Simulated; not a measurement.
Consider CoSi2.

Input

```
crystal:
  lattice:
    - [0.0, 2.678, 2.678]
    - [2.678, 0.0, 2.678]
    - [2.678, 2.678, 0.0]
  atoms:
    - { symbol: Co, position: [0.0, 0.0, 0.0], spin: 2.0 }
    - { symbol: Si, position: [0.75, 0.75, 0.75] }
    - { symbol: Si, position: [0.25, 0.25, 0.25] }
hamiltonian:
  xc:
    exchange: hjs_pbesol
    correlation: pbesol
    exx: { coeff: 0.25, omega: 0.207 }
  pseudopotentials: { kind: paw }
magnetization:
  spin_polarized: true
kpoints:
  mp_grid: { grid: [5, 5, 5] }
  band_path:
    path:
      - [[0.0, 0.0, 0.0], [0.5, 0.0, 0.5], [0.5, 0.25, 0.75], [0.375, 0.375, 0.75], [0.0, 0.0, 0.0], [0.5, 0.5, 0.5], [0.625, 0.25, 0.625], [0.5, 0.25, 0.75], [0.5, 0.5, 0.5], [0.375, 0.375, 0.75]]
      - [[0.625, 0.25, 0.625], [0.5, 0.0, 0.5]]
    npoints: 4
scf:
  occupations: { method: fermi_dirac, width: 0.05 }
  n_extra_bands: 7
output:
  forces: true
  stress: true
  eigenvalues: true
  fatbands: false
  write_density: true
  write_potential: true
  elf: true
  volumetric_format: npy
```

Launched as:

```sh
dft run input.yaml --threads 2 --pin off --max-ram 5632MiB --backend cpu --events-out ev --progress --plain --runs-dir out
```

Below, planes, directions and counts refer to the conventional cell (a = 5.36 Å, b = 5.36 Å, c = 5.36 Å, α = 90.00°, β = 90.00°, γ = 90.00°).

Space group Fm-3m; computed pressure about −9 GPa in this cell; the program warned that a starting moment wasn't kept; spin-polarised, but the moments vanished.

All numbers below come from Kohn-Sham DFT of a periodic cell, HSEsol, built-in PAW.

Question: Predict the valence pseudo-density and electron localisation function between the atoms.

Answer: Co–Si (2.32 Å): ρ is about 0.5 e/Å³ halfway; the ELF peaks at about 0.75 in the valence shell of Si, 0.9 Å from its nucleus, and is about 0.50 at the midpoint.

Question: Metal or insulator at this level of theory?

Answer: It has no gap at the Fermi level at this level of theory.

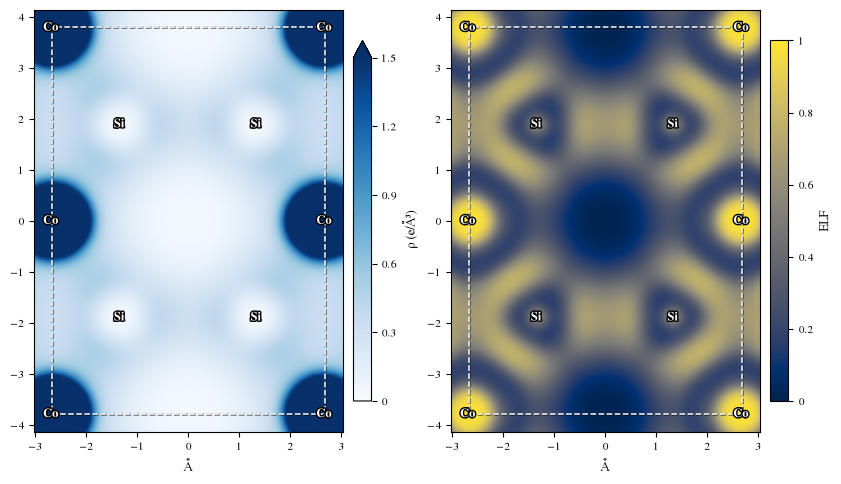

Computed valence pseudo-density and electron localisation function on the (011) plane of the conventional cell, in this order. 

In a PAW calculation such maps are meaningful between the atoms, not at the nuclei.

The HSEsol band structure behind this (3 atoms in its input) took 5.1 min (wall time) on 2 threads of Arm Neoverse V1, with a peak memory of 0.79 GiB. The host was shared with other jobs. The program was a development build.
